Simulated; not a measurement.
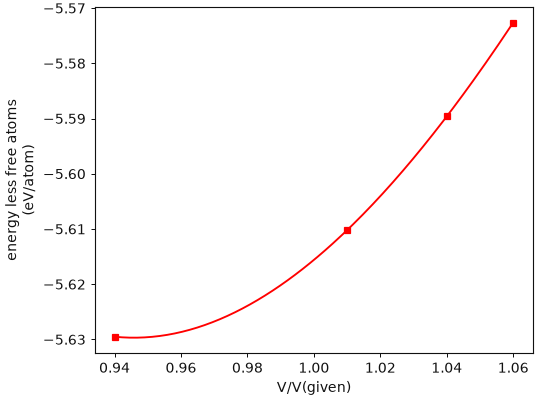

Plotted: energy less free atoms against V/V(given).

Calculation: periodic Kohn-Sham DFT of a crystal at fixed atoms, scaled to the stated factor times the given cell; pressure positive in compression, energy less spherical unpolarised free atoms. Level: LDA.

Q: For which of these solids was it computed?
A. Se, P3_221 (No. 154), 27.1 Å³/atom
B. HfO₂, Fm-3m (No. 225), 11.2 Å³/atom
C. BaS, Fm-3m (No. 225), 32.6 Å³/atom

A: C, BaS: energy less free atoms from −5.6295 eV/atom to −5.5726 eV/atom. The others give: HfO₂, energy less free atoms from −10.1096 eV/atom to −9.9780 eV/atom; Se, energy less free atoms from −4.0960 eV/atom to −4.0758 eV/atom.

For BaS, limits of the calculation: no spin-orbit coupling on heavy atoms.

For HfO₂, limits of the calculation: no spin-orbit coupling on heavy atoms; the volumes run don't bracket the minimum of the energy, so any equilibrium value is extrapolated.

For Se, limits of the calculation: shape and atomic fractions are frozen while scaling, which makes layered, chain and framework solids too stiff.

Cost: 17 timed runs behind this (inputs of 2 to 3 atoms) took 3.4 s to 2 min of wall time each (median 24 s), on one thread of various AMD EPYC and Arm Neoverse processors. The hosts were shared with other jobs. The program was a development build.
